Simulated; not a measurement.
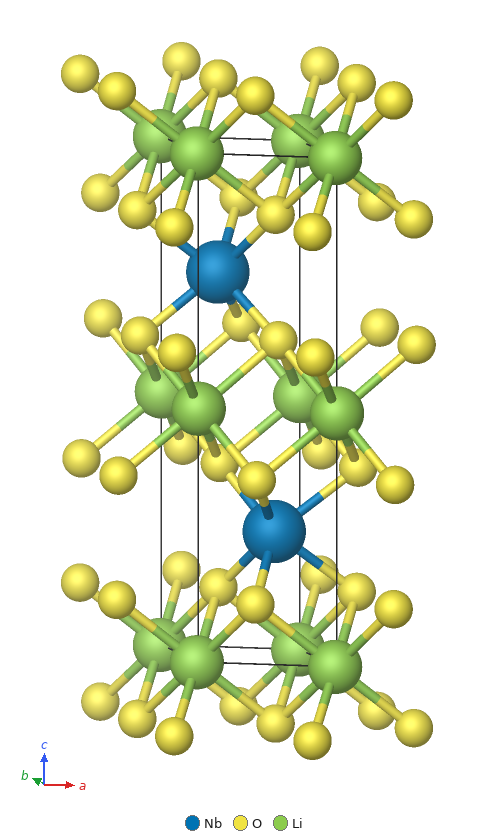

Figure: ball-and-stick view slightly off an axis. Lines trace the edges of the unit cell. A few atoms beyond the faces are included.

The composition is LiNbO$_{2}$.

### What are the neighbours of Li?

Six O in a distorted octahedral arrangement.

### What kind of network do the bonds form?

With all bonds counted the structure is a three-dimensional framework. Leaving out the bonds to Li, what remains is NbO2 layers parallel to (001).

The initial geometry was a structure as deposited in the Crystallography Open Database. The cell was then strained or its atoms displaced on purpose. It was the input of a calculation with the program.

At this level of theory the run's own cell isn't at rest (force components up to 1.6 eV/Å), so its distances can differ from those at equilibrium, the more so the softer the solid.

The r2SCAN single point behind this (8 atoms in its input) took 62 s of wall time on 2 threads of Arm Neoverse V2, with a peak memory of 1 GiB. The host was shared, so the time is rough. The program was a development build.
